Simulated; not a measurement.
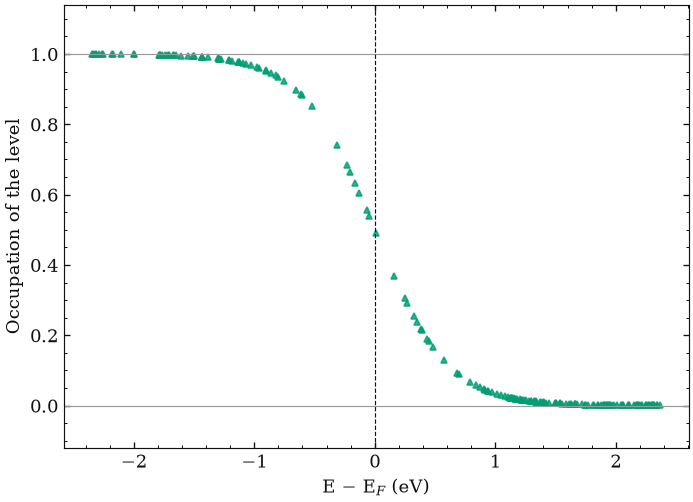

Occupations of the one-electron levels of the k mesh against their energy, from a run on CaSi$_{2}$, space group P-3m1 (No. 164), 3 atoms in the cell, with the program.

Name the smearing function and its width.

Fermi-Dirac smearing with a width of 0.3 eV. The occupations stay between 0 and 1 and have long exponential tails; the slope at the Fermi level is 1/(4 × width).

Is that width safe?

It is wide: energies, forces and moments pick up smearing errors, and small gaps get partly filled, so it should be reduced or extrapolated to zero width.

The run behind this (3 atoms in its input) took 1 s (wall time) on 4 threads of Arm Neoverse V2, with a peak memory of 0.31 GiB. The host was shared with other jobs. The program was a development build.
